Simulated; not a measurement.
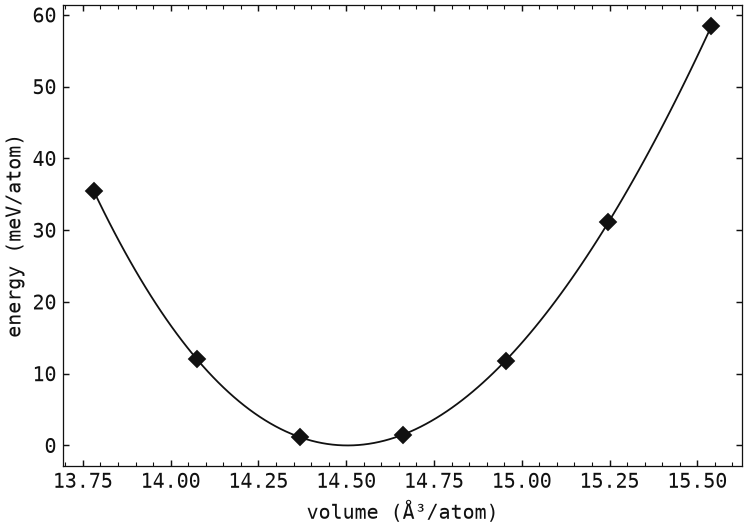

The figure shows the energy against volume for NbRu₃, space group Pm-3m (No. 221).

The given structure:
```yaml
crystal:
  lattice:
    - [3.88511, 0.00000, 0.00000]
    - [0.00000, 3.88511, 0.00000]
    - [0.00000, 0.00000, 3.88511]
  atoms:
    - { symbol: Ru, position: [0.50000, 0.00000, 0.50000] }
    - { symbol: Ru, position: [0.50000, 0.50000, 0.00000] }
    - { symbol: Ru, position: [0.00000, 0.50000, 0.50000] }
    - { symbol: Nb, position: [0.00000, 0.00000, 0.00000] }
```

Calculation: plane-wave DFT, no spin polarisation; energies at scaled volumes of the given cell, shape and fractions fixed, counted from the fit's minimum, third-order Birch-Murnaghan fit. Level: r2SCAN.

k mesh 7×7×7; occupations Fermi–Dirac; smearing width 0.05 eV; potentials built-in PAW; wave cutoff 500 eV; density cutoff 2000 eV.

From this curve and the settings, what does the calculation give for the pressure at the same points?

The pressure falls from 16.47 GPa at volume 13.78 Å³/atom to −16.95 GPa at 15.54 Å³/atom, and changes sign near 14.51 Å³/atom.

```tsv
volume (Å³/atom)	pressure (GPa)
13.78	16.47
14.07	9.25
14.37	2.78
14.66	-3.01
14.95	-8.19
15.25	-12.82
15.54	-16.95
```

Timing: a run of the r2SCAN equation of state behind this (4 atoms in its input) took 24 s of wall time on 2 threads of Arm Neoverse V1. The host was shared with other jobs. The program was a development build.
